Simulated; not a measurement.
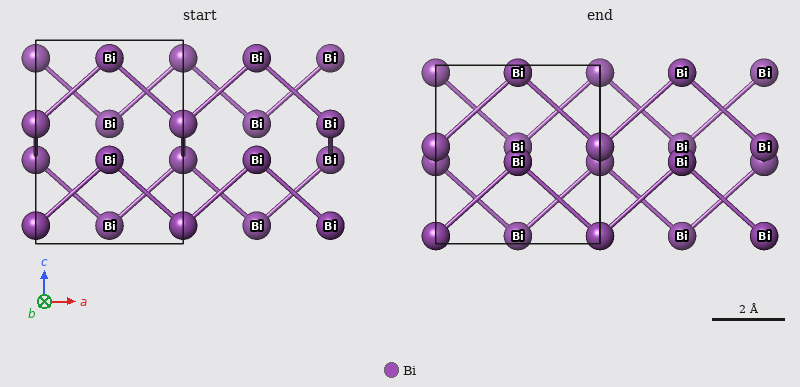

The structure of crystalline Bi (a generated structure, set up in Cmce) (coarse preliminary run) before (left) and after (right) a relaxation, at one scale.

The picture is a ball-and-stick view of the conventional cell (2 times the calculation's cell), repeated 2 × 1 × 1 with one cell outlined, seen along the b axis. Lengths and directions refer to the drawn axes.

Case: P → Bi on all its sites, cell and atoms relaxed.

The calculation used DFT r2SCAN, scalar-relativistic, plane waves, PAW. (plane-wave cutoff 500 eV; k-point mesh 6 × 6 × 4; occupations gaussian; smearing width 0.1 eV; no spin polarisation; cell and atoms relaxed; force threshold 0.05 eV/Å; at most 60 steps)

**Describe what moved and what it gained.**

The largest moves relative to the cell, 0.35 Å, are those of Bi atoms. Cell: a 4.097 → 4.566 Å (+11.4 %), b 13.682 → 12.843 Å (−6.1 %), c 5.656 → 4.964 Å (−12.2 %). Volume −8.2 %. Among the contacts that change: Bi–Bi 2.745 → 3.075 Å, Bi–Bi 2.796 → 3.019 Å. Among the angles between lasting bonds that change: Bi–Bi–Bi 103.8° → 95.4°. The space group stays Cmce (No. 64). After 5 accepted moves (6 points after the start) the energy has fallen by 453 meV per atom. The largest force component goes from 2.6 to 0.011 eV/Å. The pressure goes from 11.72 to 0.14 GPa. The SCF was repeated once at an unchanged geometry on a basis and grid sized afresh for the cell, which shifted the energy by 0.2 meV per atom at most.

Cost: a run of the r2SCAN cell relaxation behind this (4 atoms in its input) took 1.8 min (wall time) on one thread of Intel Xeon 6975P-C (Granite Rapids), with a peak memory of 1.2 GiB. Command: `dft run input.yaml --threads 1 --pin off --max-ram 2560MiB --backend cpu --events-out ev --progress --plain --runs-dir out`. The host was shared, and the program was a development build.
